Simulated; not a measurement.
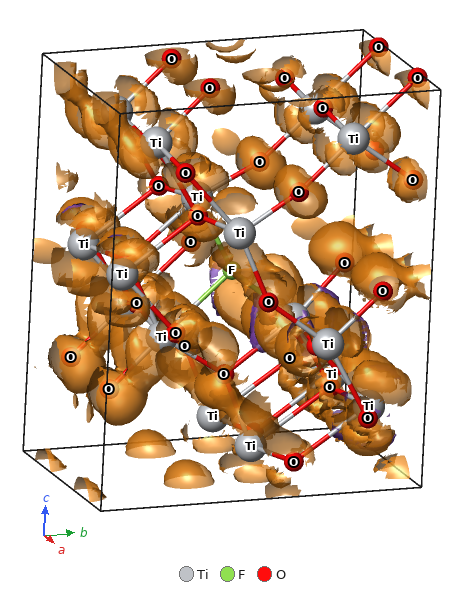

F on an oxygen site in TiO2 (48-site supercell, charge +1 at the neutral defect's positions). Change of density from the neutral defect, for each electron removed, positive where density is lost: orange surfaces at +0.003 and purple ones at −0.003 1/Å³, in the supercell (defect at the centre) seen slightly off an axis (the regions close to the nuclei are left out). Cores are masked to 1.0 Å (Ti), 0.6 Å (F) and 0.6 Å (O).

Host space group C2/m; k mesh 2×2×1, Gaussian smearing of 0.05 eV; spin-polarised; the charge is compensated by a uniform background, with no correction for the cell's size. The host cell comes from a database of computed structures, not from a measurement. Periodic copies of the defect are only 7.5 Å apart, so its states may overlap. The defect started at one place with small seeded moments; other sites and spin states weren't tried.

Level of theory: DFT PBE, scalar-relativistic, plane waves, PAW.

The plotted fields are those of the smooth pseudo-waves, so they aren't physical inside the PAW spheres.

Question: Does the defect hold the charge?

Answer: The map is the change of the whole density, so it holds the host's screening as well as the carrier: under 10 % of it stands above the even share that like atoms far from the site hold, and about 30 % lies on the 14 atoms within 3.0 Å of the site, out of 48.
- Shares are sums over atomic cells sized by the Bader volumes.
- Neither charge state keeps a moment in this calculation; in the one with an odd electron count both spins share partly filled bands, which isn't shown to be the ground state.
- The neutral cell has no gap at its Fermi level: its highest electrons sit in a partly filled band, so moments needn't be whole; PBE's narrow gaps, its spreading of carriers and the small cell can add to this.

Run times: 2.9 min (charged defect), 13 s (perfect supercell) and 2.9 min (neutral defect), on 4 threads of Arm Neoverse V2 (shared host).
